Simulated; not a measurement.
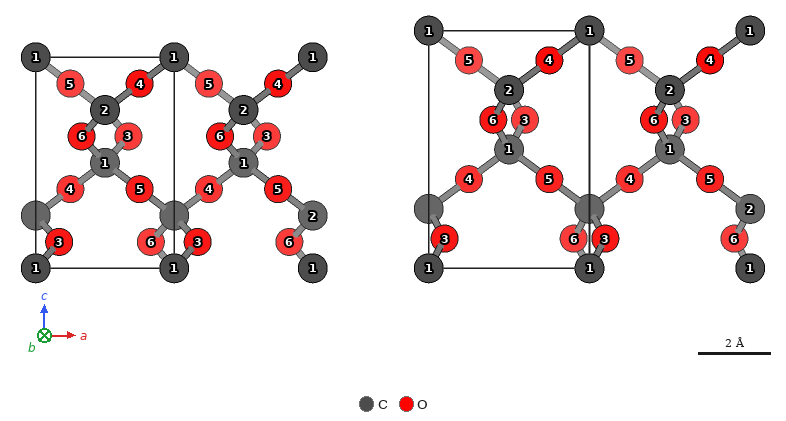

Two geometries of solid CO₂ (a generated structure, set up in I-42d) (coarse preliminary run), drawn at one scale. One is the start of a relaxation, the other its converged end. Style: ball-and-stick. Shown: the conventional cell (2 times the calculation's cell), repeated 2 × 1 × 1 with one cell outlined, along the b axis. Lengths and directions refer to the drawn axes.

Method: DFT LDA, scalar-relativistic, plane waves, PAW. (plane-wave cutoff 420 eV; k-point mesh 6 × 6 × 6; occupations gaussian; smearing width 0.1 eV; no spin polarisation; cell and atoms relaxed; force threshold 0.05 eV/Å; at most 60 steps)

Question: Which geometry has the lower energy?

Answer: The left one is the relaxed one. Case: Si → C on all its sites, cell and atoms relaxed. Over 6 accepted moves (8 points after the start) the energy falls by 3.147 eV per cell of the calculation. The largest force component goes from 0.021 to 0.0014 eV/Å. Pressure: −34.28 GPa at the start and 0.01 GPa at the end. The SCF was repeated twice at an unchanged geometry on a basis and grid sized afresh for the cell, which shifted the energy by 43.3 meV per cell of the calculation at most. The largest moves relative to the cell, 0.27 Å, are those of O3, O4, O5 and O6. O4 goes along +b. C stays in place. Cell: a = b 4.490 → 3.869 Å (−13.8 %), c 6.640 → 5.895 Å (−11.2 %). Volume −34.1 %. Among the contacts that change: C1–O3 1.464 → 1.381 Å. Among the angles between lasting bonds that change: C1–O3–C2 144.8° → 123.4°, O3–C1–O6 111.0° → 115.5°, O3–C1–O4 108.7° → 106.5°. The space group stays I-42d (No. 122).

Time and hardware: the LDA cell relaxation behind this (6 atoms in its input) took 45 s (wall time) on one thread of Arm Neoverse V1, with a peak memory of 0.34 GiB. The command was `dft run input.yaml --threads 1 --pin off --max-ram 2560MiB --backend cpu --events-out ev --progress --plain --runs-dir out`. The host was shared, and the program was a development build.
